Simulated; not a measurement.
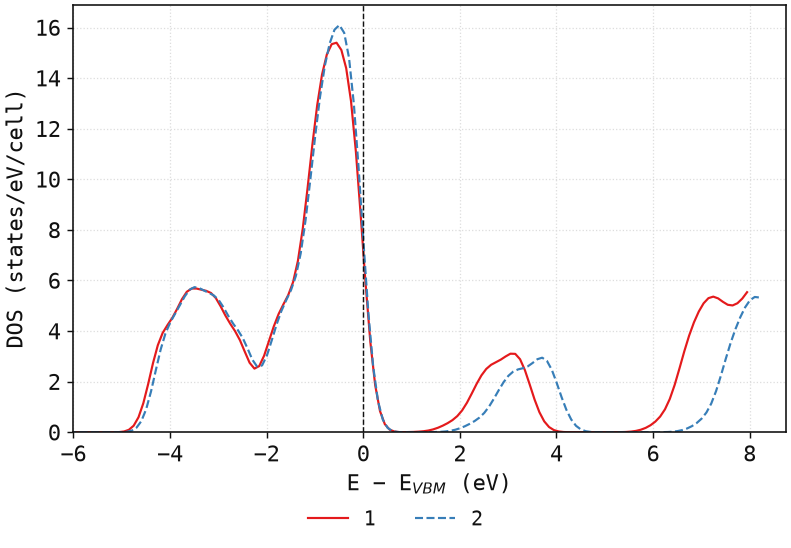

Total densities of states of SrBi₂O₆, space group P-31m (No. 162), 9 atoms in the cell (a = 5.541 Å, c = 5.340 Å (hexagonal axes)), by two methods on the same cell. The DOS curves are built from the levels of the k mesh with Gaussians 0.55 eV wide, which also blur the band edges; ripples of that width can come from the mesh. Each is counted from its own valence-band top.

Which curve is which? The methods: r2SCAN, LDA.

Answer. 1 is LDA; 2 is r2SCAN. LDA gives a gap of 1.31 eV and r2SCAN gives a gap of 1.83 eV.

Settings. LDA: built-in PAW, no spin polarisation, no spin-orbit coupling, 6×6×5 k mesh, 420 eV cutoff, Fermi-Dirac smearing of 0.05 eV. r2SCAN: built-in PAW, no spin polarisation, no spin-orbit coupling, 6×6×5 k mesh, 500 eV cutoff, Fermi-Dirac smearing of 0.05 eV.

Gaps are the smallest over all k points computed. Spin-orbit coupling is left out, which matters for Bi. The PAW data sets were made with another functional.

Wall time of the runs with 9 atoms in the input: LDA band structure, 15 s; r2SCAN band structure, 19 s. They ran on 4 threads of Intel Xeon at 2.7 GHz. The times give a sense of scale, and aren't a controlled comparison. The hosts were shared with other jobs. The program was a development build.
